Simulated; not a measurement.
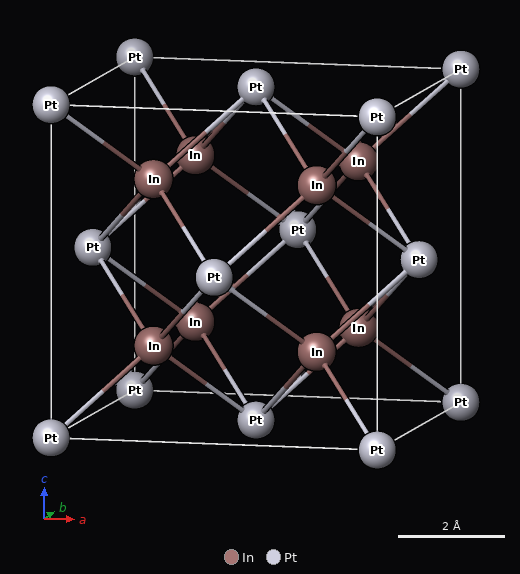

Reference structure: solid In$_{2}$Pt (set up in Fm-3m). Style: ball-and-stick. Shown: the conventional cell (4 times the calculation's cell), slightly off an axis. Lengths and directions refer to the drawn axes.

All numbers below come from DFT r2SCAN, scalar-relativistic, plane waves, PAW. Settings: plane-wave cutoff 500 eV; k-point mesh 12 × 12 × 12; occupations gaussian; smearing width 0.1 eV; no spin polarisation.

Now this is done to it. All lengths are scaled by +2.0 % (volume +6.0 %), the atoms keeping their fractional coordinates. No relaxation follows.

Predict the response.

The energy rises by 23.4 meV per atom. Pressure: 0.0 GPa before, −5.4 GPa after. All forces vanish by symmetry. Near-neighbour distances before and after: In–Pt 2.773 → 2.828 Å. The space group stays Fm-3m (No. 225).

Drawn alike, the variant:

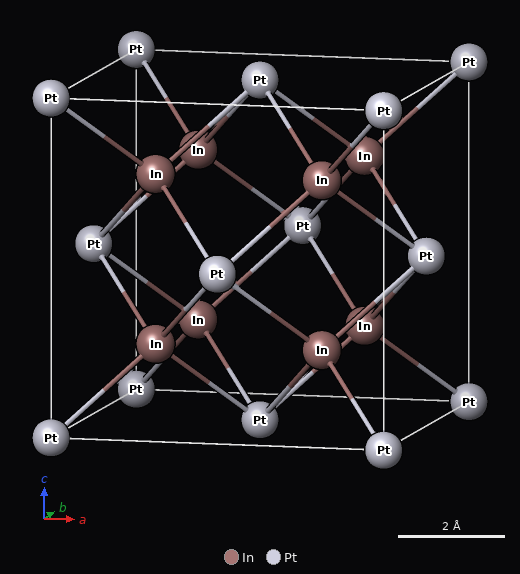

Cost: of two timed runs behind this (r2SCAN single point; inputs of 3 atoms), the shorter took 18 s of wall time and the longer 73 s, on one thread of Arm Neoverse V1. The hosts were shared, so the times are rough. The program was a development build.
